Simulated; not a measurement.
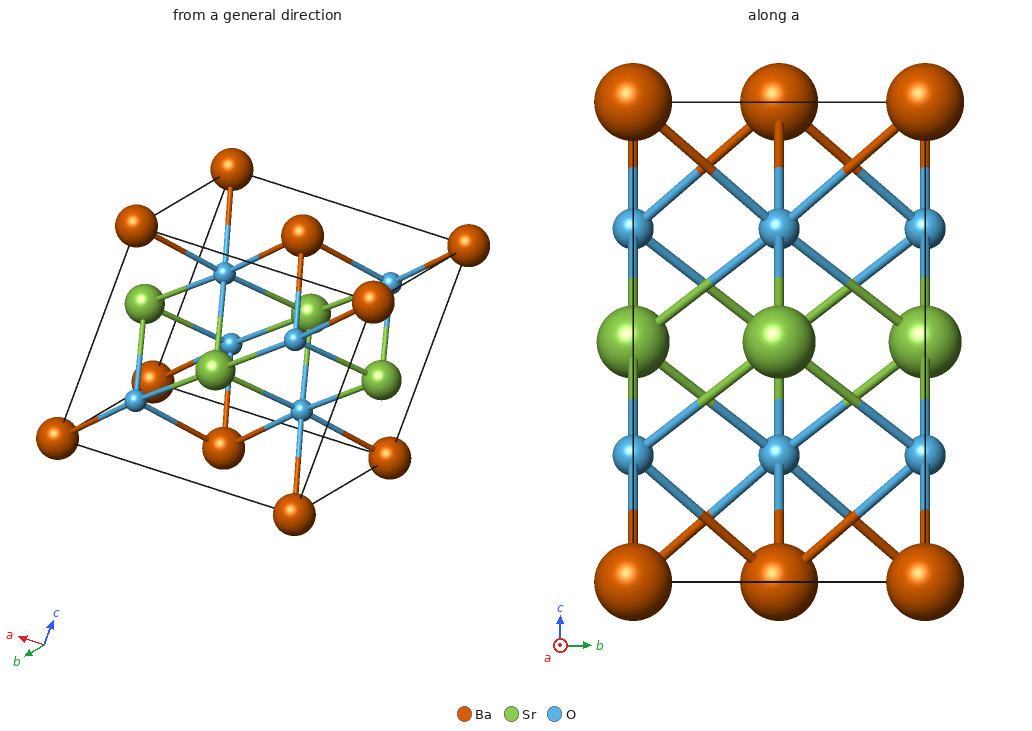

A ball-and-stick rendering, viewed from a general direction and along the a axis. The conventional unit cell is outlined; an atom on or near a face, edge or corner is repeated at each equivalent position.

The cell is given by a = 6.91 Å, b = 3.78 Å, c = 6.62 Å, α = 90.00°, β = 110.35°, γ = 90.00°.

Q: Read off the composition.

A: BaSrO2. The cell holds 2 Ba, 2 Sr, 4 O, counting shared atoms by their share.

Q: What kind of lattice is this?

A: Base-centred monoclinic.

Q: What space-group symmetry does the structure have?

A: C2/m (No. 12), with Ba on 2a, Sr on 2d and O on 4i.

Q: To which atoms is each O bonded?

A: Three Ba and three Sr in a distorted octahedral arrangement (about 2.8 Å to Ba, 2.6 to 2.7 Å to Sr).

Q: How do the bonded atoms link up through the crystal?

A: The bonds build a three-dimensional framework.

It goes back to a structure listed in the Materials Project. The cell was then strained or its atoms displaced on purpose. The program was used for an electronic-structure calculation on it.

At this level of theory the cell isn't at rest (stretched, at -4 GPa), so its distances can differ from those at equilibrium, the more so the softer the solid.

Cost: the HSE06 single point behind this (4 atoms in its input) needed 5.1 min (wall time) on 4 threads of Intel Xeon at 2.7 GHz, with a peak memory of 4.2 GiB. Command: `dft run input.yaml --threads 4 --pin off --max-ram 4608MiB --backend cpu --events-out ev --progress --plain --runs-dir out`. The host was shared, so the time is rough. The program was a development build.
